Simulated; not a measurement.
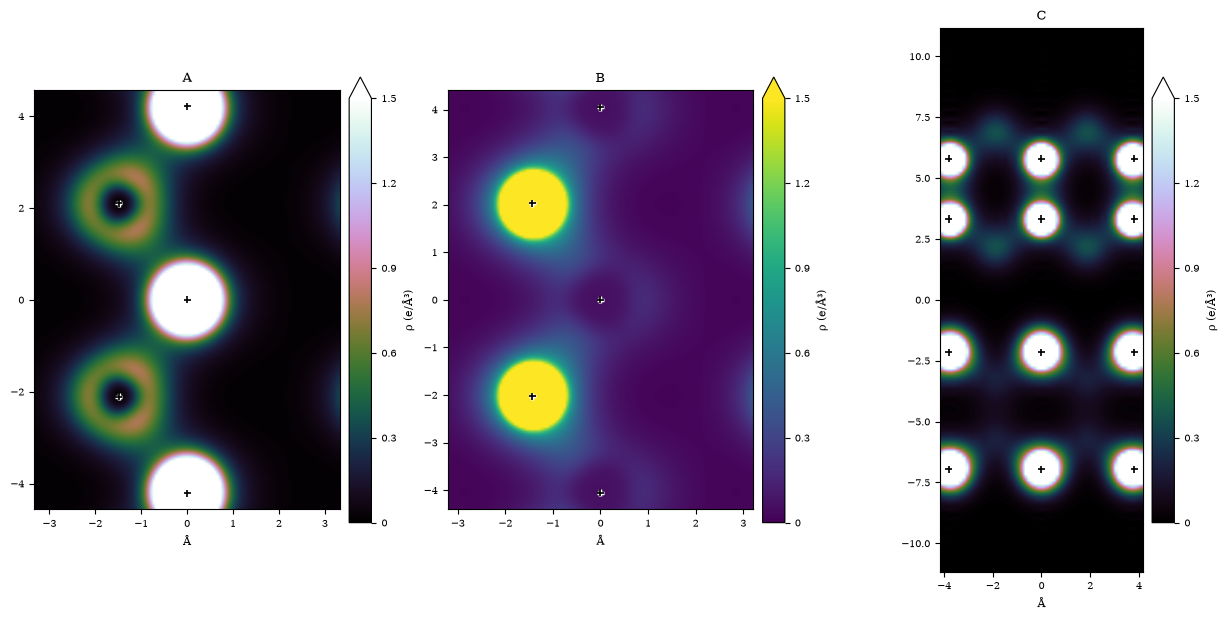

The valence charge density (pseudo) of 3 systems, each on a plane through atoms (crosses mark nuclei in the plane).

These are results of DFT PBE, scalar-relativistic, plane waves, PAW, not measurements.

System 1: AlAs, the (011) plane of the conventional cell. Space group F-43m.

```
Al As
1.0
     5.72761    0.00000    0.00000
     0.00000    0.00000   -5.72761
     0.00000    5.72761    0.00000
Al As
4 4
Cartesian
  2.8638 0.0000 -2.8638
  0.0000 2.8638 -2.8638
  0.0000 0.0000 0.0000
  2.8638 2.8638 0.0000
  4.2957 1.4319 -4.2957
  1.4319 4.2957 -4.2957
  1.4319 1.4319 -1.4319
  4.2957 4.2957 -1.4319
```

System 2: GaSe (slab), the (010) plane of the calculation cell, a cut from vacuum to vacuum. 

```
CELL_PARAMETERS angstrom
3.81542 0.00000 0.00000
-1.90771 3.30425 0.00000
0.00000 0.00000 28.91759
ATOMIC_POSITIONS crystal
Se 0.33333 0.66667 0.25936
Ga 0.66667 0.33333 0.29987
Ga 0.66667 0.33333 0.38524
Se 0.33333 0.66667 0.42575
Se 0.00000 0.00000 0.57425
Ga 0.33333 0.66667 0.61476
Ga 0.33333 0.66667 0.70013
Se 0.00000 0.00000 0.74064
```

System 3: InP, the (011) plane of the conventional cell. Space group F-43m.

```
In P
1.0
     5.96007    0.00000    0.00000
     0.00000    0.00000    5.96007
     0.00000   -5.96007    0.00000
In P
4 4
Direct
  0.50000 0.50000 0.00000
  0.00000 0.50000 0.50000
  0.00000 0.00000 0.00000
  0.50000 0.00000 0.50000
  0.75000 0.75000 0.25000
  0.25000 0.75000 0.75000
  0.25000 0.25000 0.25000
  0.75000 0.25000 0.75000
```

Which map belongs to which system?

Panel A is system 3, InP: the plane holds In and P. In–P (2.58 Å): ρ is about 0.43 e/Å³ halfway. Panel B is system 1, AlAs: the plane holds Al and As. Al–As (2.48 Å): ρ at the midpoint is about 0.46 e/Å³. Panel C is system 2, GaSe: the plane holds Se and Ga. Ga–Ga (2.47 Å): the density is about 0.43 e/Å³ at the midpoint.

Wall-clock times: PBE cell relaxation (2 runs, 2 atoms), 4.6 to 9 s each on 1 to 2 threads; PBE single point (8 atoms), 51 s on one thread. They ran on various Arm Neoverse and Intel Xeon processors. Launch command of the longest: `dft run input.yaml --threads 1 --pin off --max-ram 2560MiB --backend cpu --events-out ev --progress --plain --runs-dir out`. This isn't a like-for-like benchmark. The hosts were shared with other jobs. The program was a development build.
